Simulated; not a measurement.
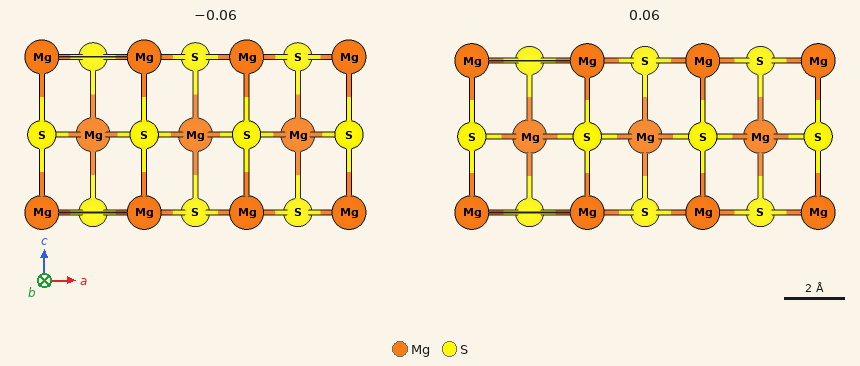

A crystal of MgS (set up in Fm-3m), under uniaxial strain along a (b, c relaxed, atoms fixed by symmetry), with energies (extrapolated to zero smearing) counted from the relaxed crystal, which is the row at zero; the cubic crystal is set up in a tetragonal cell with a = a(cubic)/√2 and c = a(cubic). The picture shows the first and the last member. Style: ball-and-stick. Shown: the cell of the calculation, repeated 3 × 1 × 1 with one cell outlined, along the b axis.

Computed with an electronic-structure code: DFT PBEsol, scalar-relativistic, plane waves, PAW. Set-up: plane-wave cutoff 420 eV; k-point mesh 6 × 6 × 6; occupations gaussian; smearing width 0.02 eV; no spin polarisation; force threshold 0.008 eV/Å.

| strain | energy (meV/atom) | a (Å) | b (Å) | c (Å) | band gap (eV) |
| --- | --- | --- | --- | --- | --- |
| −0.06 | 29.79 | 3.444 | 3.725 | 5.235 | 2.26 |
| −0.04 | 12.71 | 3.518 | 3.703 | 5.219 | 2.50 |
| −0.02 | ? | ? | ? | ? | ? |
| 0.0 | 0.00 | 3.664 | 3.664 | 5.182 | 2.73 |
| 0.02 | 2.72 | 3.737 | 3.650 | 5.158 | 2.51 |
| 0.04 | 10.52 | 3.811 | 3.637 | 5.134 | 2.28 |
| 0.06 | 22.78 | 3.884 | 3.627 | 5.110 | 2.05 |

Q: Fill in the missing row.

A: A parabola through three neighbouring rows (−0.06, −0.04, 0.0) gives, with Lagrange weights, (−0.3333)(29.79) + (1.0000)(12.71) + (0.3333)(0.00) = 2.78 meV/atom. The calculation gives 3.07 meV/atom (a = 3.591 Å, b = 3.682 Å, c = 5.202 Å). The estimate is 0.29 meV/atom too low. For the gap a parabola through the rows −0.06, −0.04, 0.0 gives 2.66 eV, and the calculation 2.62 eV (semilocal gaps, lower than measured ones as a rule). From the first member to the last: Mg–S 2.537 → 2.657 Å, Mg–S 2.617 → 2.555 Å.

The whole series:

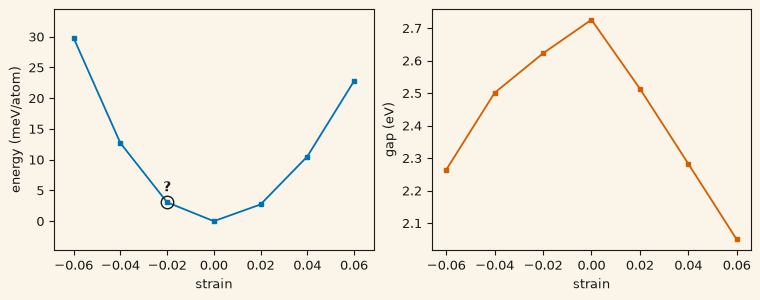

Wall times with 4 atoms in the input, where recorded: PBEsol single point, 4.8 s on one thread of Arm Neoverse N1; PBEsol cell relaxation (6 runs), 28 to 36 s each on one thread (processor not recorded). Launch command: `dft run input.yaml --threads 1 --pin off --max-ram 1331MiB --backend cpu --events-out ev --progress --plain --runs-dir out`. This isn't a like-for-like benchmark. Some hosts were shared with other jobs. The program was a development build.
